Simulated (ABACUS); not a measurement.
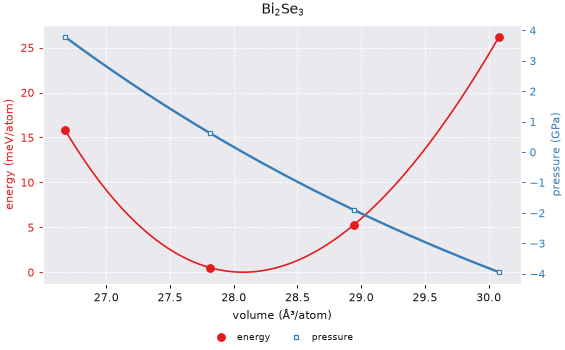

The picture above shows the energy and pressure against volume for Bi₂Se₃, space group R-3m (No. 166).

Cell as given: a = 9.840 Å, b = 9.840 Å, c = 9.840 Å, α = 24.30°, β = 24.30°, γ = 24.30°; 5 atoms.

How it was computed, with ABACUS 3.10.1: DFT in plane waves or numerical atomic orbitals with pseudopotentials, no spin polarisation; energies at scaled volumes of the given cell, shape and fractions fixed, counted from the fit's minimum, third-order Birch-Murnaghan fit. Level: LDA.

- k mesh: 6×6×6
- occupations: Fermi–Dirac
- smearing width: 0.05 eV
- potentials: PseudoDojo NC SR 0.4.1 PBE standard
- wave cutoff: 1361 eV
- density cutoff: 5442 eV
- program settings: basis DZP

> How stiff is the solid, and where is its volume at rest?

A third-order Birch–Murnaghan fit gives V0 = 28.07 Å³/atom, B0 = 66.4 GPa and B′ = 4.5.

> Read off the course of the pressure.

It falls from 3.79 GPa at volume 26.68 Å³/atom to −3.95 GPa at 30.08 Å³/atom, and changes sign near 28.1 Å³/atom.

Keep in mind: home made orbitals; spin-orbit coupling left out, heavy elements; the atomic fractions, and in a volume scan the shape, are frozen while scaling, which makes layered, chain and framework solids too stiff.

Timing: 5 timed runs behind this (LDA equation of state; inputs of 5 atoms) took 31 s to 2.2 min of wall time each (median 34 s), on 4 MPI ranks of AMD EPYC 7R43 (Zen 3). Launch command: `OMP_NUM_THREADS=1 mpirun -np 4 abacus > log`. The hosts were shared with other jobs.
